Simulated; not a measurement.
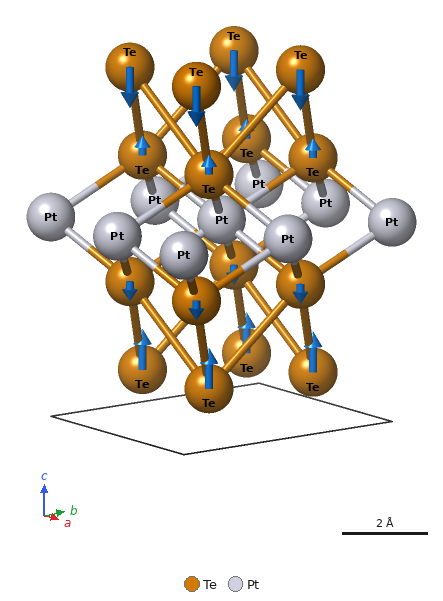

This is a relaxation of a slab of composition Te4Pt (cut from the P-3m1 phase). The starting structure is drawn; blue arrows show the displacements, 5 times their true length.

The picture is a ball-and-stick view of the 2 × 2 repeat of the cell, outlined in the plane, without the vacuum, seen slightly off an axis.

The slab is the (0 0 1) face of Te2Pt.

Computed with DFT PBE+D3(BJ), scalar-relativistic, plane waves, PAW.

The input:
```yaml
crystal:
  lattice:
    - [4.0533413749, 0.0, 0.0]
    - [-2.0266706875, 3.5102966009, 0.0]
    - [0.0, 0.0, 22.462729532]
  atoms:
    - { symbol: Te, position: [0.3333333333, 0.6666666667, 0.3338864046] }
    - { symbol: Te, position: [0.6666666667, 0.3333333333, 0.4394731562] }
    - { symbol: Pt, position: [0.0, 0.0, 0.5] }
    - { symbol: Te, position: [0.3333333333, 0.6666666667, 0.5605268438] }
    - { symbol: Te, position: [0.6666666667, 0.3333333333, 0.6661135954] }
basis:
  ecutwfc: 420
kpoints:
  mp_grid: { grid: [9, 9, 1] }
hamiltonian:
  xc: pbe
  dispersion: d3bj
scf:
  occupations: { method: gaussian, width: 0.1 }
output:
  forces: true
  eigenvalues: true
  write_density: true
  write_potential: true
  elf: true
  volumetric_format: npy
relax:
  adjacent_minimum: "off"
  f_tol: 0.02
  max_steps: 60
efield:
  axis: 3
  dipole_correction: true
  ramp_width: 0.04
```

Run as
```bash
dft run input.yaml --threads 2 --pin off --max-ram 5632MiB --backend cpu --events-out ev --progress --plain --runs-dir out
```

Question: What did the optimiser do to the structure, and how much energy did it gain?

Answer: The largest moves relative to the structure's centre, 0.20 Å, are those of Te1 and Te5. Te5 goes along the normal (−c). Pt stays in place. The cell stays as it was. Near-neighbour distances that change, for instance: Te1–Te2 3.332 → 3.132 Å, Pt3–Te4 2.706 → 2.755 Å. Bond angles that change, for instance: Te5–Te4–Te5 74.9° → 80.6°, Pt3–Te4–Te5 164.8° → 170.2°, Te2–Pt3–Te2 97.0° → 94.7°. After 4 geometry steps the energy has fallen by 0.190 eV per cell of the calculation. Largest force component: 0.83 eV/Å at the start, 0.0026 eV/Å at the end. The run took 64 s on 2 threads of Intel(R) Xeon(R) Platinum 8259CL CPU @ 2.50GHz (Skylake/Cascade Lake), with other jobs on the host, peak memory 0.62 GiB.
